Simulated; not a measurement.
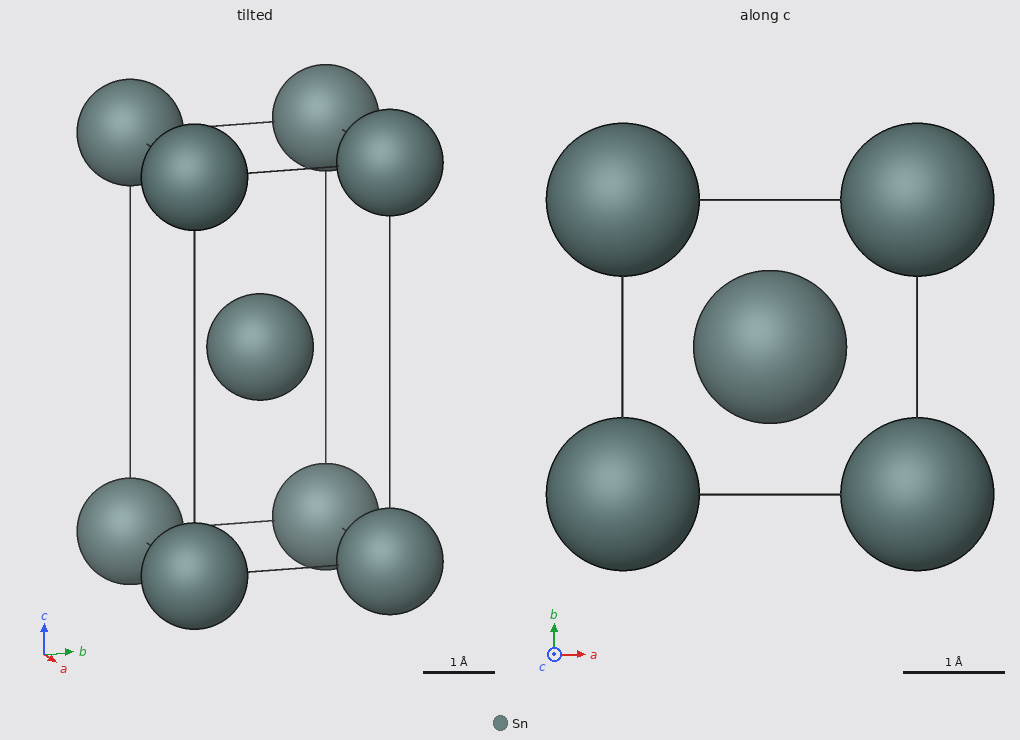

The crystal in a spheres-only representation, seen slightly off an axis and along the c axis. The outline marks the conventional unit cell.

Unit-cell dimensions: a = 2.93 Å, b = 2.93 Å, c = 5.83 Å, α = 90.00°, β = 90.00°, γ = 90.00°.

How many atoms does the box hold, once sharing is allowed for?

2 (tin), counting shared atoms by their share.

Identify the Bravais lattice.

Body-centred tetragonal.

Name the space group.

I4/mmm (No. 139), with Sn on 2a.

The model was built from a structure as deposited in the Crystallography Open Database. The cell was then strained or its atoms displaced on purpose. It went into a calculation with the program.

At this level of theory the run's own cell isn't at rest (compressed, at 8 GPa), so its distances can differ from those at equilibrium, the more so the softer the solid.

Run time: the r2SCAN single point behind this took 13 s of wall time on one thread of Intel Xeon 6975P-C (Granite Rapids), with a peak memory of 0.6 GiB. The host was shared, so the time is rough. The program was a development build.
